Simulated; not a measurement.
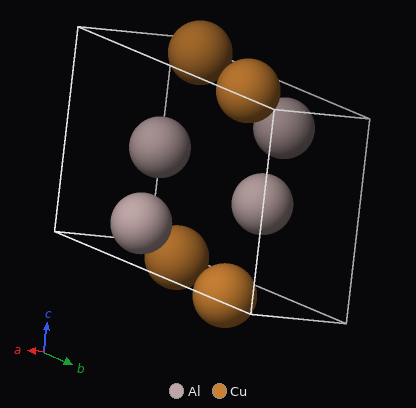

Structure drawing (spheres-only), viewed from a general direction. The wireframe shows the simulation cell.

Full input:
```yaml
crystal:
  lattice:
    - [-3.0261888817, 3.0261888817, 2.4416174502]
    - [3.0261888817, -3.0261888817, 2.4416174502]
    - [3.0261888817, 3.0261888817, -2.4416174502]
  atoms:
    - { symbol: Al, position: [0.1571737615, 0.6624929264, 0.8110428516] }
    - { symbol: Al, position: [0.6503221706, 0.8310559211, 0.4857783917] }
    - { symbol: Al, position: [0.8309105833, 0.3377587678, 0.1843988633] }
    - { symbol: Al, position: [0.3565760182, 0.1634100006, 0.5068581706] }
    - { symbol: Cu, position: [0.7410286254, 0.7419657083, -0.0011038821] }
    - { symbol: Cu, position: [0.263988841, 0.2633166758, 0.0130256048] }
basis:
  ecutwfc: 420
kpoints:
  mp_grid: { grid: [12, 12, 12] }
hamiltonian:
  xc: pbe
scf:
  occupations: { method: gaussian, width: 0.15 }
output:
  forces: true
  stress: true
  eigenvalues: true
```
Run as:
```sh
dft run input.yaml --threads 2 --pin off --max-ram 5120MiB --backend cpu --events-out ev --progress --plain --runs-dir out
```

Electronic-structure method: unnamed code, DFT PBE, scalar-relativistic, plane waves, PAW. Parameters: a 420 eV plane-wave basis, the zone sampled with 12×12×12 points, Gaussian smearing of 0.15 eV, no spin polarisation.

Classify it as metallic or gapped, with the value.

Answer. No gap: in this calculation bands cross the Fermi level.

Would the cell expand or shrink if it could?

Answer. The computed pressure is 0.5 GPa (compressed: it would expand). The stress isn't hydrostatic: its largest component is 1.3 GPa in size.

Its origin is a structure as deposited in the Crystallography Open Database. The cell was then strained or its atoms displaced on purpose. It was the input of a calculation with the program.

At this level of theory the cell isn't at rest (force components up to 0.8 eV/Å), so its distances can differ from those at equilibrium, the more so the softer the solid.

Time and hardware: the PBE single point behind this (6 atoms in its input) took 2 min (wall time) on 2 threads of Arm Neoverse V2, with a peak memory of 1.8 GiB. The host was shared with other jobs. The program was a development build.
